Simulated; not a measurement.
AlGaN2: several calculations on one system

Part 1: Scan

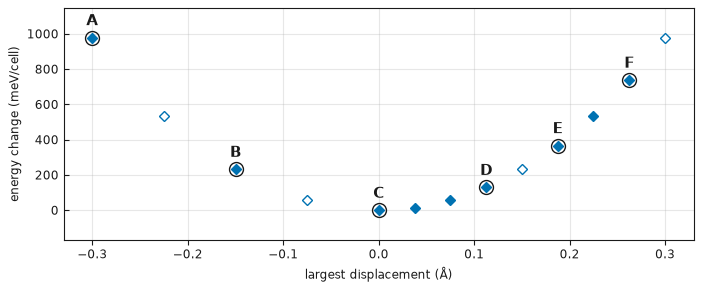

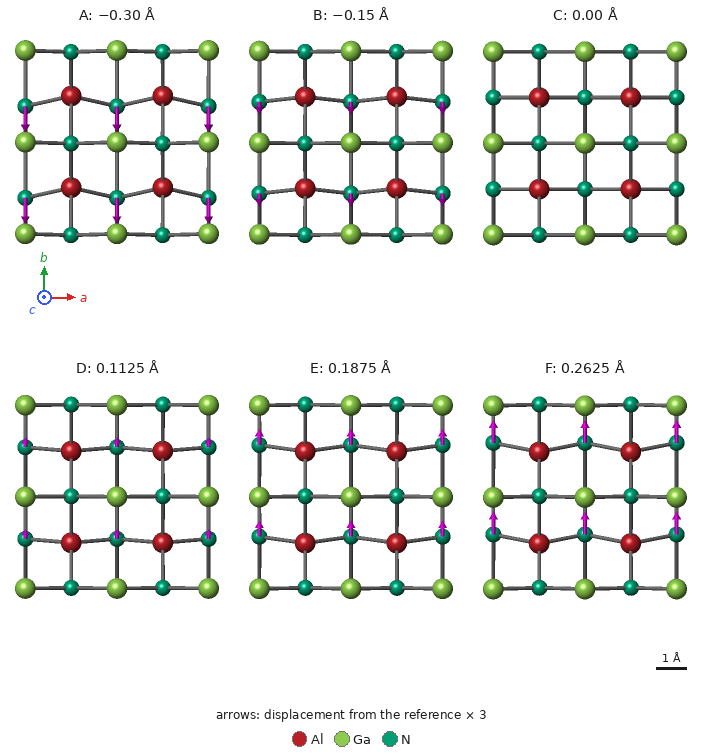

A scan of solid AlGaN$_{2}$ (P-4m2): a normal mode at the zone centre (one arbitrary combination within a set of 2 degenerate modes) is frozen in with the cell fixed, the amplitude being the largest displacement of an atom. The lettered frames are marked on the plot. Hollow markers are points alike by symmetry, not computed again. The picture is a ball-and-stick view of the cell of the calculation, repeated 2 × 2 × 2 with one cell outlined, seen along the c axis. Purple arrows: displacements from the reference.

Method: DFT r2SCAN, scalar-relativistic, plane waves, PAW. Set-up: plane-wave cutoff 500 eV; k-point mesh 8 × 8 × 6; occupations gaussian; smearing width 0.05 eV; no spin polarisation. Energies (free energies at the smearing named) are counted from the relaxed crystal.

> What does the scan show?

The harmonic wavenumber of the mode is 583 cm⁻¹, a stable vibration. The lowest computed point lies at the amplitude 0.00 Å (0 meV/cell). The well is symmetric. At the highest point the shortest interatomic distance is 1.69 Å, against 1.89 Å in the reference.

The computed points:

```tsv
largest displacement (Å)	energy change (meV/cell)
−0.3000	979
−0.2250	534
−0.1500	232
−0.0750	57
0.0000	0
0.0375	14
0.0750	57
0.1125	130
0.1500	232
0.1875	367
0.2250	534
0.2625	738
0.3000	979
```

Points that are alike by symmetry were computed once.

Part 2: Energy map

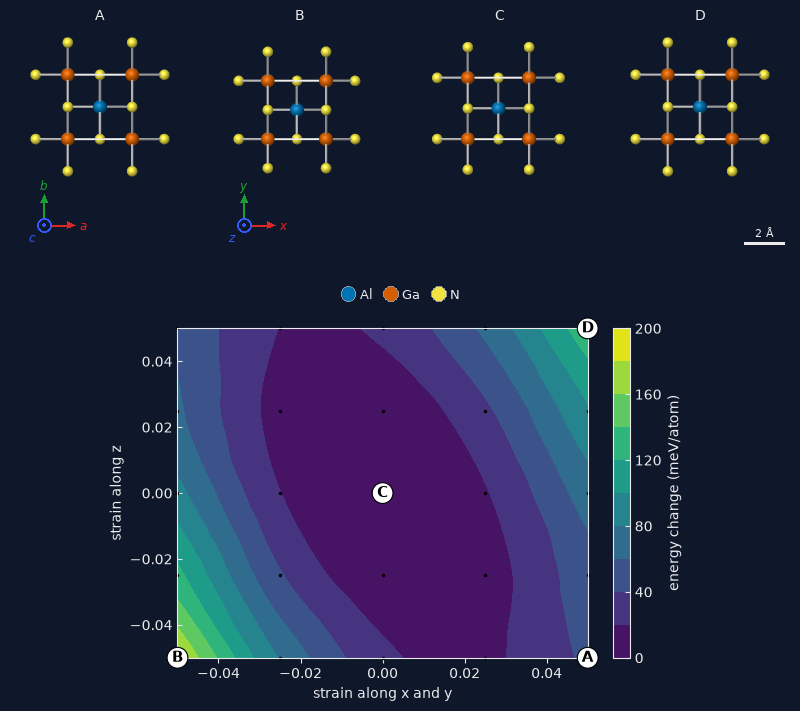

A crystal of AlGaN$_{2}$ (P-4m2): the cell is strained equally along x and y and separately along z, with the atoms kept at their fractional coordinates. x, y and z are the Cartesian axes of the input. The map is interpolated between the computed points (dots). The lettered frames are marked on it. The picture is a ball-and-stick view of the cell of the calculation, seen along the c axis.

Computed with DFT r2SCAN, scalar-relativistic, plane waves, PAW. Settings: plane-wave cutoff 500 eV; k-point mesh 8 × 8 × 6; occupations gaussian; smearing width 0.05 eV; no spin polarisation. Energies (free energies at the smearing named) are counted from the relaxed crystal.

Question: What does the map show?

Answer: In pairs of (strain along x and y; strain along z): the lowest computed point lies at (0.000, 0.000) (0.0 meV/atom), the highest at (−0.050, −0.050) (182.2 meV/atom). The valley is tilted: raising the in-plane strain is made harder by raising the strain along z. Over the ranges scanned the energy rises more along the first axis, the in-plane strain. The pressure runs from −22.0 GPa at (0.050, 0.050) to 42.7 GPa at (−0.050, −0.050). The frames lie at A (0.050, −0.050): 43.7 meV/atom, B (−0.050, −0.050): 182.2 meV/atom, C (0.000, 0.000): 0.0 meV/atom, D (0.050, 0.050): 133.9 meV/atom.

Part 3: One mode

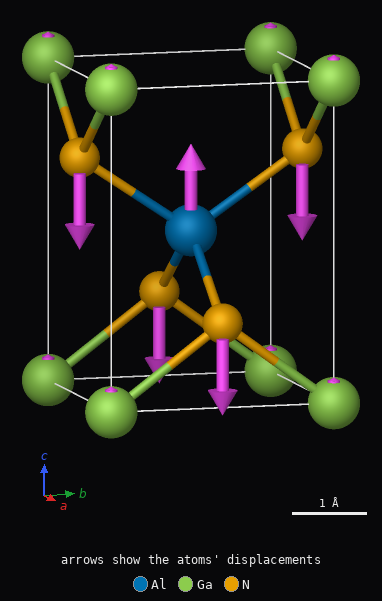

One vibrational mode of solid AlGaN2 at the zone centre. Displacements are drawn as pink arrows; their common scale and sign are arbitrary. The picture is a ball-and-stick view of the cell of the calculation, seen slightly off an axis.

These are results of an electronic-structure code, DFT r2SCAN, scalar-relativistic, plane waves, PAW, not measurements.

The input:
```yaml
crystal:
  lattice:
    - [3.13852642, 0.0, 0.0]
    - [0.0, 3.13852642, 0.0]
    - [0.0, 0.0, 4.4223567276]
  atoms:
    - { symbol: Al, position: [0.5, 0.5, 0.5] }
    - { symbol: Ga, position: [0.0, 0.0, 0.0] }
    - { symbol: "N", position: [0.5, 0.0, 0.7390831705] }
    - { symbol: "N", position: [0.0, 0.5, 0.2609168295] }
basis:
  ecutwfc: 500
kpoints:
  mp_grid: { grid: [8, 8, 6] }
hamiltonian:
  xc: r2scan
scf:
  occupations: { method: gaussian, width: 0.05 }
output:
  eigenvalues: true
phonons:
  method: fd
  supercell: [1, 1, 1]
  amplitude: 0.02
  eigenvectors: true
  dielectric: false
```

Launched with:
```bash
dft run input.yaml --threads 2 --pin off --max-ram 5120MiB --backend cpu --events-out ev --progress --plain --runs-dir out
```

Frequencies are those without the non-analytic (LO–TO) term.

> Describe the mode and give its frequency.

This is the B₂ mode at 628 cm⁻¹, optical level 4 of 6, counted from below, infrared- and Raman-active by symmetry. The N sublattice moves against the Al and Ga sublattices, along c; the kinetic energy is shared as N 58 %, Al 42 %.

Wall time of the runs, where recorded: r2SCAN single point (32 runs, 4 atoms), 4.3 to 20 s each; r2SCAN phonon run, 73 s. They ran on 2 threads of Intel Xeon Platinum 8259CL (Skylake/Cascade Lake). The times give a sense of scale, and aren't a controlled comparison. The hosts were shared, and the program was a development build.
